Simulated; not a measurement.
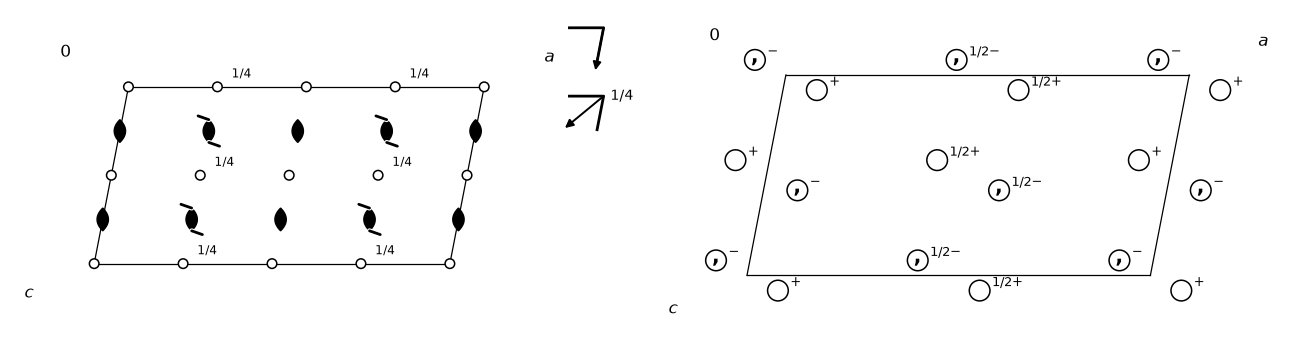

Symmetry elements (left) and general positions (right) of a space group, projected down b, computed from the operations of a computed or model structure of composition PdBr2.

Symbols follow the International Tables: origin at the upper left, the third axis towards the viewer; heavy, dashed, dotted, dash-dotted and dash-dot-dot lines are mirror, in-plane glide, out-of-plane glide, diagonal (n; with arrows d) and double (e) glide planes seen edge on; arrows at the rim are 2 (full head) and 2₁ (half head) axes in the plane; the corner sign is a plane parallel to the page; fractions are heights. Handed screw axes carry their printed symbol instead of tails.

A circle is a general position, a comma marks the mirror image, + and − with a fraction give the height (along the projection axis: ½+ is ½ plus the coordinate, − is its negative), and a split circle stands for two positions above each other.

**Identify the space group.**

C2/c, No. 15; C-centred monoclinic, point group 2/m, 8 general positions a cell.

**List the elements shown.**

2₁ axes along b at (1/4, 1/4), (1/4, 3/4), (3/4, 1/4), (3/4, 3/4); 2 axes along b at (1/4, 0), (1/4, 1/2), (3/4, 0), (3/4, 1/2); inversion centres at (0, 0), (0, 1/4; b height 1/4), (0, 1/2), (0, 3/4; b height 1/4), (1/2, 0), (1/2, 1/4; b height 1/4), (1/2, 1/2), (1/2, 3/4; b height 1/4); a c glide plane normal to b at height 0; an n glide plane normal to b at height 1/4. Heights repeat every half period; positions are (c, a) fractions, modulo 1.

**Write the general positions (in any order).**

For each centring vector (0, 0, 0), (1/2, 1/2, 0):
x, y, z
−x, −y, −z
−x, y, −z+1/2
x, −y, z+1/2

Time and hardware: a run of the PBEsol cell relaxation behind this (6 atoms in its input) needed 3.9 min on one thread of Arm Neoverse V2, with a peak memory of 0.68 GiB. Launch command: `dft run input.yaml --threads 1 --pin off --max-ram 2560MiB --backend cpu --events-out ev --progress --plain --runs-dir out`. The host was shared with other jobs. The program was a development build.
